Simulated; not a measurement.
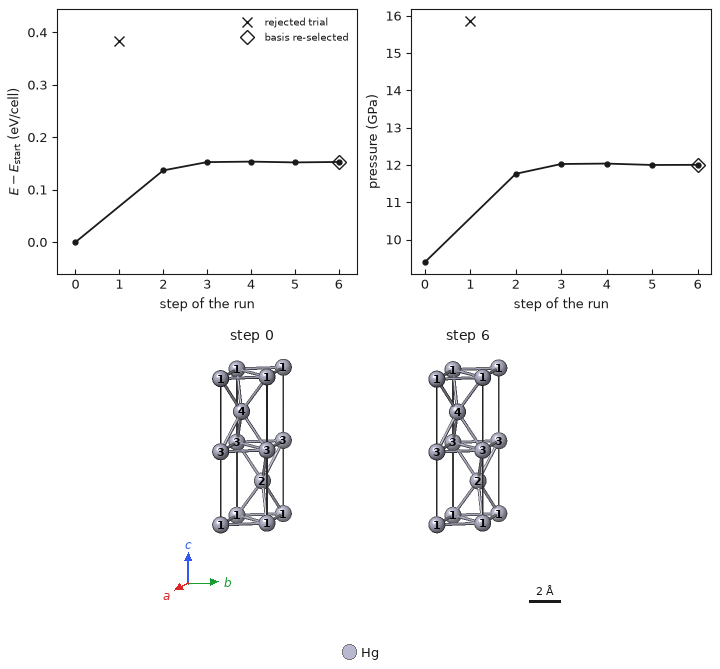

First and last geometry of a relaxation of a crystal of Hg (set up in P6_3/mmc), with the history of the run. A ball-and-stick model of the cell of the calculation, seen slightly off an axis.

Case: relaxed at 12 GPa.

Method: DFT PBE+D3(BJ), scalar-relativistic, plane waves, PAW. (plane-wave cutoff 420 eV; k-point mesh 18 × 18 × 4; occupations gaussian; smearing width 0.1 eV; target pressure 12 GPa; no spin polarisation; cell and atoms relaxed; force threshold 0.008 eV/Å; at most 50 steps)

### What do the curves and the structures tell?

It converged. Over 4 accepted moves (6 points after the start) the energy rises by 0.153 eV per cell of the calculation. With the target pressure of 12 GPa, the enthalpy E + pV changes by −19.4 meV per cell of the calculation. All forces vanish by symmetry, so only the cell relaxes. Pressure: 9.39 GPa at the start and 12.00 GPa at the end. The line search rejected the trial step at point 1 of the run, counted from 0. At 1 point the geometry stayed and the basis and grid were re-selected for the new cell (energy shift of 0.8 meV per cell of the calculation at most each time). No atom moves by more than 0.005 Å relative to the cell. The drawn cell changes as follows: a = b 3.108 → 3.071 Å (−1.2 %), c 9.919 → 9.876 Å (−0.4 %); the volume changes by −2.8 %. Near-neighbour distances that change, for instance: Hg1–Hg1 3.108 → 3.071 Å, Hg1–Hg2 3.061 → 3.040 Å. The space group stays P6_3/mmc (No. 194).

The run behind this (4 atoms in its input) took 1.7 min on one thread of Intel Xeon Platinum 8259CL (Skylake/Cascade Lake), with a peak memory of 0.6 GiB. Command: `dft run input.yaml --threads 1 --pin off --max-ram 2560MiB --backend cpu --events-out ev --progress --plain --runs-dir out`. The host was shared, and the program was a development build.
